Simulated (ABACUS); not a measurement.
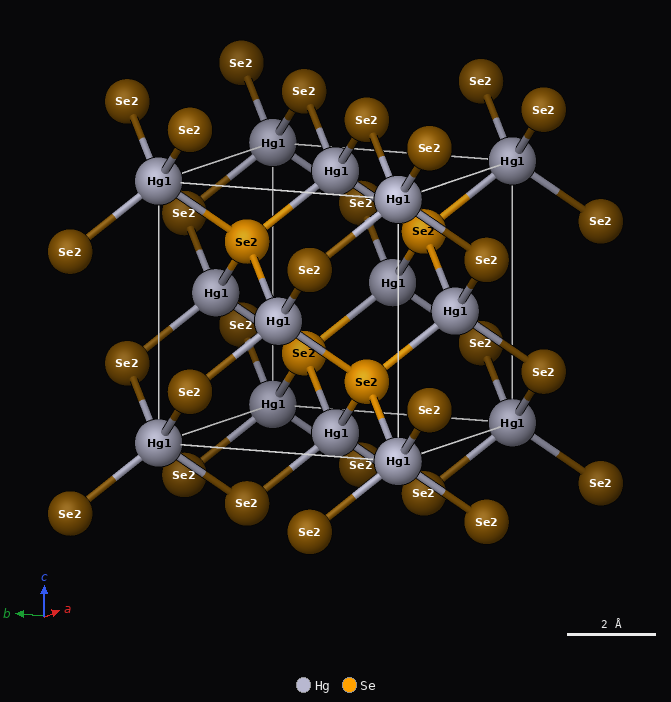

Figure 1. The structure (ball-and-stick view of the cell 4 times as large as that of the calculation, set on its symmetry axes, seen at an oblique angle; neighbours outside the cell are drawn fainter; atoms are numbered from 1 in the order of the input). An atom can appear more than once, as a periodic image. Near neighbours in the periodic cell (some may lie outside the picture): Hg has 4 Se at 2.63 Å; Se has 4 Hg at 2.63 Å.

HgSe: band-structure run (part 1 of 2)

System: HgSe (F-43m, 2 atoms in the cell).
Method: Kohn-Sham DFT of a periodic cell, PBE, PseudoDojo NC FR 0.4 PBE standard, no spin polarisation (ABACUS 3.10.1).

The structure derives from an entry of the Crystallography Open Database. It belongs to a series of runs on one base structure; here: spin_orbit = off (averaged projectors).

Log
```
ABACUS v3.10.1

               Atomic-orbital Based Ab-initio Computation at UStc

 ------------------------------------------------------------------------------------

 READING GENERAL INFORMATION
                           global_out_dir = OUT.HgSe/
                           global_in_card = INPUT
                               pseudo_dir = ./
                              orbital_dir = ./
                                    DSIZE = 4
                                    GSIZE = 1

 READING UNITCELL INFORMATION
                                    ntype = 2
                  lattice constant (Bohr) = 8.12166
              lattice constant (Angstrom) = 4.29779

 READING ATOM TYPE 1
                               atom label = Hg
                      L=0, number of zeta = 3
                      L=1, number of zeta = 2
                      L=2, number of zeta = 2
                      L=3, number of zeta = 1
             number of atom for this type = 1

 READING ATOM TYPE 2
                               atom label = Se
                      L=0, number of zeta = 2
                      L=1, number of zeta = 2
                      L=2, number of zeta = 2
             number of atom for this type = 1

                        TOTAL ATOM NUMBER = 2
CARTESIAN COORDINATES ( UNIT =       8.121655520100 Bohr ).
    atom                   x                   y                   z     mag                  vx                  vy                  vz
tauc_Hg1            0.0000000000        0.0000000000        0.0000000000  0.0000        0.0000000000        0.0000000000        0.0000000000
tauc_Se1            1.0606601718        1.0606601718        1.0606601718  0.0000        0.0000000000        0.0000000000        0.0000000000

                          Volume (Bohr^3) = 378.808
                             Volume (A^3) = 56.1334

 Lattice vectors: (Cartesian coordinate: in unit of a_0)
                   +0           +0.707107           +0.707107
            +0.707107                  +0           +0.707107
            +0.707107           +0.707107                  +0
 Reciprocal vectors: (Cartesian coordinate: in unit of 2 pi/a_0)
            -0.707107           +0.707107           +0.707107
            +0.707107           -0.707107           +0.707107
            +0.707107           +0.707107           -0.707107
 The esolver type has been set to : ksdft_lcao

                PAO radial cut off (Bohr) = 7

 Read in pseudopotential file is Hg.upf
                     pseudopotential type = NC
          exchange-correlation functional = PBE
                 nonlocal core correction = 1
                        valence electrons = 20
                                     lmax = 3
                           number of zeta = 4
                     number of projectors = 7
                           L of projector = 0
                           L of projector = 0
                           L of projector = 1
                           L of projector = 1
                           L of projector = 2
                           L of projector = 2
                           L of projector = 3
                PAO radial cut off (Bohr) = 7

 Read in pseudopotential file is Se.upf
                     pseudopotential type = NC
          exchange-correlation functional = PBE
                 nonlocal core correction = 1
                        valence electrons = 16
                                     lmax = 2
                           number of zeta = 3
                     number of projectors = 6
                           L of projector = 0
                           L of projector = 0
                           L of projector = 1
                           L of projector = 1
                           L of projector = 2
                           L of projector = 2
     initial pseudo atomic orbital number = 19

 SETUP THE ELECTRONS NUMBER
            electron number of element Hg = 20
      total electron number of element Hg = 20
            electron number of element Se = 16
      total electron number of element Se = 16
            AUTOSET number of electrons:  = 36
                           occupied bands = 18
                                   NLOCAL = 44
                                   NBANDS = 28
                                   NBANDS = 28
                                   NLOCAL = 44

%%%%%%%%%%%%%%%%%%%%%%%%%%%%%%%%%%%%%%%%%%%%%%%%%%%%%%%%%%%%%%%%%%%%%%%%%%%%%%%%%%%%%%%%%%%%%%%%%%%%%%%%%%
 Warning: the number of valence electrons in pseudopotential > 12 for Hg: [Xe] 4f14 5d10 6s2
 Warning: the number of valence electrons in pseudopotential > 6 for Se: [Ar] 3d10 4s2 4p4
 Pseudopotentials with additional electrons can yield (more) accurate outcomes, but may be less efficient.
 If you're confident that your chosen pseudopotential is appropriate, you can safely ignore this warning.
%%%%%%%%%%%%%%%%%%%%%%%%%%%%%%%%%%%%%%%%%%%%%%%%%%%%%%%%%%%%%%%%%%%%%%%%%%%%%%%%%%%%%%%%%%%%%%%%%%%%%%%%%%

 SETUP THE PLANE WAVE BASIS
 energy cutoff for charge/potential (unit:Ry) = 400
            fft grid for charge/potential = [ 54, 54, 54 ]
                        fft grid division = [ 2, 2, 2 ]
        big fft grid for charge/potential = [ 27, 27, 27 ]
                                     nbxx = 5103
                                     nrxx = 40824

 SETUP PLANE WAVES FOR CHARGE/POTENTIAL
                    number of plane waves = 51253
                         number of sticks = 1813

 PARALLEL PW FOR CHARGE/POTENTIAL
     PROC   COLUMNS(POT)             PW
        1            454          12815
        2            453          12812
        3            453          12814
        4            453          12812
 --------------- sum -------------------
        4           1813          51253
                            number of |g| = 448
                                  max |g| = 668
                                  min |g| = 1.5

----------- Double Check Mixing Parameters Begin ------------
mixing_type: broyden
mixing_beta: 0.7
mixing_gg0: 1
mixing_gg0_min: 0.1
mixing_ndim: 8
----------- Double Check Mixing Parameters End ------------

 LATTICE VECTORS: (CARTESIAN COORDINATE: IN UNIT OF A0)
                   +0           +0.707107           +0.707107
            +0.707107                  +0           +0.707107
            +0.707107           +0.707107                  +0
                       right hand lattice = 1
                                   NORM_A = 1
                                   NORM_B = 1
                                   NORM_C = 1
                           ALPHA (DEGREE) = 60
                           BETA  (DEGREE) = 60
                           GAMMA (DEGREE) = 60

 The lattice vectors have been changed (STRU_SIMPLE.cif)

(for optimal symmetric configuration:)
                             BRAVAIS TYPE = 3
                     BRAVAIS LATTICE NAME = 03. Cubic F (face-centered)
                                    ibrav = 3
                                    IBRAV = 3
                                  BRAVAIS = FACE CENTERED CUBIC
                       LATTICE CONSTANT A = 1.41421
Original cell was already a primitive cell.
                        ROTATION MATRICES = 48
              PURE POINT GROUP OPERATIONS = 24
                   SPACE GROUP OPERATIONS = 24
                                       C2 = 3
                                       C3 = 8
                                       C4 = 0
                                       C6 = 0
                                       S1 = 6
                                       S3 = 0
                                       S4 = 6
                                       S6 = 0
                              POINT GROUP = T_d
                                       C2 = 3
                                       C3 = 8
                                       C4 = 0
                                       C6 = 0
                                       S1 = 6
                                       S3 = 0
                                       S4 = 6
                                       S6 = 0
               POINT GROUP IN SPACE GROUP = T_d

 SETUP K-POINTS
                                    nspin = 1
                   Input type of k points = Monkhorst-Pack(Gamma)
                                   nkstot = 125
                       right hand lattice = 1
(for reciprocal lattice: )
                             BRAVAIS TYPE = 2
                     BRAVAIS LATTICE NAME = 02. Cubic I (body-centered)
                                    ibrav = 2
                       right hand lattice = 1
(for k-lattice: )
                             BRAVAIS TYPE = 2
                     BRAVAIS LATTICE NAME = 02. Cubic I (body-centered)
                                    ibrav = 2
                       right hand lattice = 1
                        ROTATION MATRICES = 48
                               nkstot_ibz = 10
K-POINTS REDUCTION ACCORDING TO SYMMETRY
     IBZ    DIRECT_X    DIRECT_Y    DIRECT_Z  WEIGHT  ibz2bz
       1  0.00000000  0.00000000  0.00000000  0.0080       0
       2  0.20000000  0.20000000  0.20000000  0.0640       1
       3  0.40000000  0.40000000  0.40000000  0.0640       2
       4  0.20000000  0.20000000  0.00000000  0.0480       6
       5  0.40000000  0.40000000  0.20000000  0.1920       7
       6 -0.40000000  0.40000000  0.40000000  0.1920       8
       7  0.40000000  0.20000000  0.20000000  0.0960       9
       8  0.40000000  0.40000000  0.00000000  0.0480      12
       9 -0.20000000  0.40000000  0.40000000  0.0960      13
      10 -0.40000000  0.40000000  0.20000000  0.1920      38

                               nkstot now = 10
[... K-POINTS DIRECT COORDINATES: 10 rows ...]

           k-point number in this process = 10
       minimum distributed K point number = 10
[... stars of the k points ...]

[... K-POINTS CARTESIAN COORDINATES: 10 rows ...]

[... K-POINTS DIRECT COORDINATES: 10 rows ...]

 SETUP PLANE WAVES FOR WAVE FUNCTIONS
     energy cutoff for wavefunc (unit:Ry) = 100
              fft grid for wave functions = [ 54, 54, 54 ]
                    number of plane waves = 7823
                         number of sticks = 517

 PARALLEL PW FOR WAVE FUNCTIONS
     PROC   COLUMNS(POT)             PW
        1            128           1956
        2            130           1955
        3            129           1956
        4            130           1956
 --------------- sum -------------------
        4            517           7823

 SET NONLOCAL PSEUDOPOTENTIAL PROJECTORS
 SET NONLOCAL PSEUDOPOTENTIAL PROJECTORS
 max number of nonlocal projetors among all species is 7

 -------------------------------------------
 SELF-CONSISTENT
 -------------------------------------------

 SETUP SEARCHING RADIUS FOR PROGRAM TO SEARCH ADJACENT ATOMS
                  longest orb rcut (Bohr) = 7
   longest nonlocal projector rcut (Bohr) = 1.94
                     search radius (Bohr) = 17.9
              searching radius is (Bohr)) = 17.9
         searching radius unit is (Bohr)) = 8.12
                         PeriodicBoundary = 1
                        Radius(unit:lat0) = 2.2
                                   glayer = [ 4, 4, 4 ]
                             glayer_minus = [ 3, 3, 3 ]

Find the coordinate range of the input atom(unit:lat0).
                                  min_tau = [ -4.24, -4.24, -4.24 ]
                                  max_tau = [ 5.3, 5.3, 5.3 ]
                                BoxNumber = [ 7, 7, 7 ]

 SETUP EXTENDED REAL SPACE GRID FOR GRID INTEGRATION
                          real space grid = [ 54, 54, 54 ]
                 big cell numbers in grid = [ 27, 27, 27 ]
             meshcell numbers in big cell = [ 2, 2, 2 ]
                        extended fft grid = [ 29, 29, 29 ]
                dimension of extened grid = [ 86, 86, 86 ]
                            UnitCellTotal = 125
              Atom number in sub-FFT-grid = 2
    Local orbitals number in sub-FFT-grid = 44
                                ParaV.nnr = 20302
                                 init_chg = atomic

 LCAO ALGORITHM --------------- ION=   1  ELEC=   1--------------------------------

 Density error is 0.0278170662995
----------------------------------------------------------
     Energy           Rydberg                 eV
----------------------------------------------------------
 E_KohnSham     -576.1835415568      -7839.3792589916
 E_Harris       -576.2940564201      -7840.8828908472
 E_Fermi        0.6512359046         8.8605190451
----------------------------------------------------------

 LCAO ALGORITHM --------------- ION=   1  ELEC=   2--------------------------------

 Density error is 0.00933475188558
----------------------------------------------------------
     Energy           Rydberg                 eV
----------------------------------------------------------
 E_KohnSham     -576.1956903181      -7839.5445513701
 E_Harris       -575.9922408939      -7836.7764799459
 E_Fermi        0.6777356199         9.2210661686
----------------------------------------------------------

 LCAO ALGORITHM --------------- ION=   1  ELEC=   3--------------------------------

 Density error is 0.00305790172232
```

Launch command: `OMP_NUM_THREADS=1 mpirun -np 4 abacus > log`.
